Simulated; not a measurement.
## Run report: BaWO4, band-structure calculation (part 2 of 2)

BaWO4 (12 atoms in the cell); DFT, r2SCAN+rVV10, plane waves, PAW, no spin polarisation; cutoff 500 eV, 8×8×8 k-mesh, Fermi–Dirac smearing of 0.03 eV. The structure derives from a Materials Project entry. The geometry comes from this level: r2scan-rvv10.

### File v_z.tsv
```
# z_ang	v_es[eV]	v_tot[eV]
# format = dft-planar-average/11
# xc	r2scan
# density_cutoff_ev	2500
# datasets	Ba=:simpson_from_first_knot:soft:shift=0	W=:simpson_from_first_knot:soft:shift=0	O=:simpson_from_first_knot:soft:shift=0
# lattice	3.970047072	-6.287175861	-0.025995127
# lattice	3.970047072	6.287175861	-0.025995127
# lattice	-3.943823117	0.000000000	3.996213659
# sites	12
# site	56	1.012179734	-4.715377660	2.971165117
# site	56	2.984091293	4.715377660	0.973058288
# site	74	1.012179734	1.571728325	2.971165117
# site	74	2.984091293	-1.571728325	0.973058288
# site	8	1.565195081	-2.569554114	1.386787813
# site	8	4.402987504	-2.569554114	0.559328762
# site	8	2.431075946	2.569554114	2.557435592
# site	8	-0.406716478	2.569554114	3.384894643
# site	8	0.598429951	0.574005459	1.552176041
# site	8	5.369752634	0.574005459	0.393940535
# site	8	3.397841075	-0.574005459	2.392047364
# site	8	-1.373481607	-0.574005459	3.550282870
0.000000	6.478745e0	-3.232547e0
0.116970	6.374090e0	-3.350762e0
0.233941	6.066339e0	-3.699616e0
0.350911	5.592941e0	-4.248784e0
0.467881	5.023290e0	-4.936493e0
0.584852	4.443941e0	-5.675012e0
0.701822	3.938041e0	-6.374353e0
0.818792	3.547316e0	-6.968140e0
0.935763	3.270029e0	-7.429183e0
1.052733	3.072410e0	-7.791113e0
1.169703	2.928997e0	-8.074233e0
1.286674	2.828225e0	-8.259054e0
1.403644	2.789230e0	-8.321902e0
1.520614	2.828225e0	-8.259054e0
1.637585	2.928997e0	-8.074233e0
1.754555	3.072410e0	-7.791113e0
1.871525	3.270029e0	-7.429183e0
1.988496	3.547316e0	-6.968140e0
2.105466	3.938041e0	-6.374353e0
2.222436	4.443941e0	-5.675012e0
2.339407	5.023290e0	-4.936493e0
2.456377	5.592941e0	-4.248784e0
2.573347	6.066339e0	-3.699616e0
2.690318	6.374090e0	-3.350762e0
2.807288	6.478745e0	-3.232547e0
2.924258	6.374090e0	-3.350762e0
3.041229	6.066339e0	-3.699616e0
3.158199	5.592941e0	-4.248784e0
3.275169	5.023290e0	-4.936493e0
3.392140	4.443941e0	-5.675012e0
3.509110	3.938041e0	-6.374353e0
3.626080	3.547316e0	-6.968140e0
3.743051	3.270029e0	-7.429183e0
3.860021	3.072410e0	-7.791113e0
3.976991	2.928997e0	-8.074233e0
4.093962	2.828225e0	-8.259054e0
4.210932	2.789230e0	-8.321902e0
4.327902	2.828225e0	-8.259054e0
4.444873	2.928997e0	-8.074233e0
4.561843	3.072410e0	-7.791113e0
4.678813	3.270029e0	-7.429183e0
4.795784	3.547316e0	-6.968140e0
4.912754	3.938041e0	-6.374353e0
5.029724	4.443941e0	-5.675012e0
5.146695	5.023290e0	-4.936493e0
5.263665	5.592941e0	-4.248784e0
5.380635	6.066339e0	-3.699616e0
5.497606	6.374090e0	-3.350762e0
```

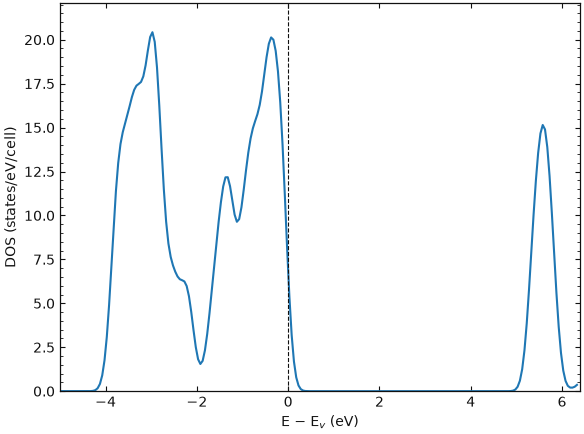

Fig. 1: Density of states (the curve is built from the levels of the k mesh with Gaussians 0.3 eV wide, which also blur the band edges), with energies from the valence-band top. There is a gap of 5.22 eV on the k-point mesh. Small ripples come from the finite k-point mesh.

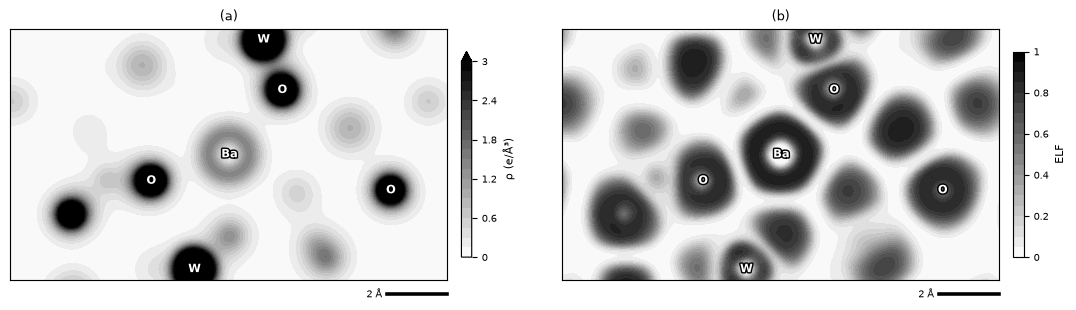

Fig. 2: (a) valence pseudo-density; (b) electron localisation function on the (111) plane of the conventional cell. Atoms in the plane: Ba, W and O. W–O (1.78 Å): ρ is about 1.6 e/Å³ halfway; the ELF peaks at about 0.75 in the valence shell of O, 0.5 Å from its nucleus, and drops to about 0.30 between the two atoms. Ba–O (2.72 Å): ρ at the midpoint is about 0.23 e/Å³, with its minimum of 0.19 e/Å³ about 1.5 Å from Ba; the ELF is about 0.15 at the midpoint, which marks ionic bonding with no shared pair. Ba–O (2.77 Å): the density is about 0.21 e/Å³ at the midpoint, with its minimum of 0.18 e/Å³ about 1.5 Å from Ba; the ELF is about 0.15 at the midpoint (ionic bonding with no shared pair). Away from the nuclei the density in this plane falls to 0.01 e/Å³ at its lowest. The strong features right at Ba and W lie inside the PAW spheres (semicore, d or f shells) and say nothing about bonding. In a PAW calculation such maps are meaningful between the atoms, not at the nuclei.

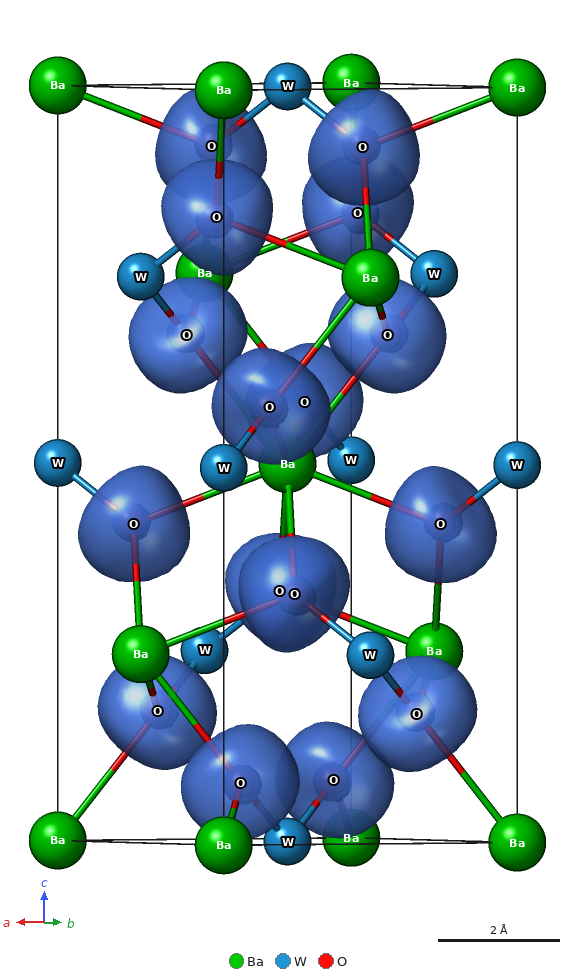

Fig. 3: Isosurface of the electron localisation function at 0.65 (blue), seen at an oblique angle. Only the valence region is drawn (cores and ρ < 0.01 e/Å³ removed). Sticks mark near contacts. The outline is the cell set on symmetry axes. Profiles from the grid: W–O (1.78 Å): the ELF peaks at about 0.75 in the valence shell of O, 0.5 Å from its nucleus, and drops to about 0.30 between the two atoms. Ba–O (2.72 Å): the ELF is about 0.15 at the midpoint (a largely ionic contact).

This output came from the following input.

### Input file
```yaml
crystal:
  lattice:
    - [3.9700470719, -6.2871758606, -0.0259951271]
    - [3.9700470719, 6.2871758606, -0.0259951271]
    - [-3.9438231171, 0.0, 3.9962136592]
  atoms:
    - { symbol: Ba, position: [0.8749996632, 0.1250003368, 0.75] }
    - { symbol: Ba, position: [0.1250003368, 0.8749996632, 0.25] }
    - { symbol: W, position: [0.3750052202, 0.6249947798, 0.75] }
    - { symbol: W, position: [0.6249947798, 0.3750052202, 0.25] }
    - { symbol: O, position: [0.5762441086, 0.1675464404, 0.3518637548] }
    - { symbol: O, position: [0.8324535596, 0.4237558914, 0.1481362452] }
    - { symbol: O, position: [0.4237558914, 0.8324535596, 0.6481362452] }
    - { symbol: O, position: [0.1675464404, 0.5762441086, 0.8518637548] }
    - { symbol: O, position: [0.2243871928, 0.3156850143, 0.3919248118] }
    - { symbol: O, position: [0.6843149857, 0.7756128072, 0.1080751882] }
    - { symbol: O, position: [0.7756128072, 0.6843149857, 0.6080751882] }
    - { symbol: O, position: [0.3156850143, 0.2243871928, 0.8919248118] }
kpoints:
  mp_grid: { grid: [8, 8, 8] }
  band_path:
    path:
      - [0.0, 0.0, 0.0]
      - [-0.4999891083, -0.4999891083, 0.4999856623]
      - [-0.2499891083, -0.7499891083, 0.4999856623]
      - [1.80603e-05, -0.4999819397, 0.4999856623]
      - [0.5, -0.5, 0.0]
      - [0.2998601535, -0.7001398465, 0.4002971328]
      - [-0.2998240329, -0.2998240329, 0.5996741919]
      - [-0.4999840781, -0.4999840781, 0.5996741919]
      - [0.0997001083, -0.9002998917, 0.4002971328]
    npoints: 1
hamiltonian:
  xc: r2scan
  dispersion: rvv10
scf:
  occupations: { method: fermi_dirac, width: 0.03 }
  n_extra_bands: 7
output:
  forces: true
  stress: true
  eigenvalues: true
  write_density: true
  write_potential: true
  elf: true
  volumetric_format: npy
```

Launched with:
```bash
dft run input.yaml --threads 4 --pin off --max-ram 4608MiB --backend cpu --events-out ev --progress --plain --runs-dir out
```

### Results in brief

- outcome: converged
- space group (tolerance 0.01 Å): I4₁/a (88)
- electrons treated: 96
- free energy: −37273.4445 eV
- Fermi energy: 8.370 eV
- gap on the k-point mesh: 5.22 eV
- pressure: −0.02 GPa
- largest force (length of the vector): 0.003 eV/Å
- hardware: 4 threads of Arm Neoverse V1, 24 GiB of memory available, shared host
- wall time: 87 s (CPU time 5.7 min)
- peak memory: 2.3 GiB

### Remarks

Spin–orbit coupling is left out, which matters for W.
